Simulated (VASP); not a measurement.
Consider YTl.

Input file:

```
SYSTEM = YTl
  PREC = Accurate
  ENCUT = 520
  EDIFF = 1E-6
  ISMEAR = 0
  SIGMA = 0.15
  LREAL = .FALSE.
  LASPH = .TRUE.
  NELM = 100
  ALGO = Fast
  ISIF = 2
  LWAVE = .FALSE.
  LCHARG = .TRUE.
  GGA = CA
  LELF = .TRUE.
  LVHAR = .TRUE.
  NBANDS = 19
```

Run with:

```sh
cat potpaw_LDA.64/Y_sv/POTCAR potpaw_LDA.64/Tl_d/POTCAR > POTCAR
mpirun -np 1 vasp_std > vasp.out
```

Below, planes, directions and counts refer to the conventional cell (a = 3.84 Å, b = 3.84 Å, c = 3.75 Å, α = 90.00°, β = 90.00°, γ = 90.00°).

Space group P4/mmm; changed on purpose from its base cell (strain +0.0250 x Voigt [1, 1, 0, 0, 0, 0], atoms carried along); computed pressure about −5 GPa in this cell.

Computed with Kohn-Sham DFT of a periodic cell, LDA, VASP PAW LDA potentials, recommended (VASP).

What can the converged valence pseudo-density and electron localisation function tell about the bonding?

Answer. Y–Tl (3.30 Å): the density is about 0.14 e/Å³ at the midpoint; the ELF is about 0.25 at the midpoint and 0.10 at its lowest between the atoms: no localised pair shows between them.
Y–Y (3.84 Å): ρ at the midpoint is about 0.08 e/Å³; the ELF is about 0.20 at the midpoint: no localised pair shows between them.

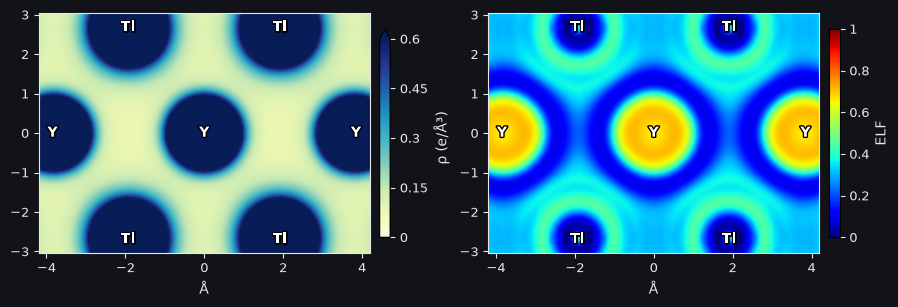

Computed valence pseudo-density and electron localisation function on the (101) plane of the conventional cell, in this order. 

The density is the valence pseudo-density of a PAW calculation; it isn't the true density close to the nuclei.

Time and hardware: the LDA single point behind this (2 atoms in its input) took 3.1 min of wall time on one MPI rank of Intel Xeon Platinum 8488C (Sapphire Rapids). The host was shared with other jobs, which can slow a run.
